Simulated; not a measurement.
Sr2Si, space group Pnma (No. 62), a = 8.185 Å, b = 5.195 Å, c = 9.605 Å, α = 90.00°, β = 90.00°, γ = 90.00°

```csv
site,Wyckoff,x,y,z
Sr1,4c,0.8502,0.2500,0.0791
Sr2,4c,0.9819,0.2500,0.6728
Si,4c,0.2466,0.2500,0.1002
```

Source: the geometry relaxed with DFT, PAW plane waves, r2scan.

Describe the coordination of Sr1 (4c).

Answer. SrSi4: a slightly distorted tetrahedron (coordination number 4, S = 0.36; next best see-saw, S = 8.0). Bonds: 1 × Sr–Si 3.19 Å, 2 × Sr–Si 3.22 Å and 1 × Sr–Si 3.25 Å. The next neighbour, not counted, lies at 3.78 Å.

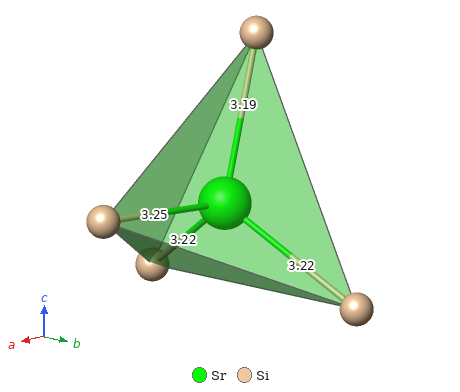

The polyhedron about Sr1 (4c). Continuous shape measures are computed against ideal polyhedra (0 is ideal; above about 3 the distortion is strong).

The run behind this (12 atoms in its input) took 3.8 min of wall time on 2 threads (processor not recorded). The program was a development build.
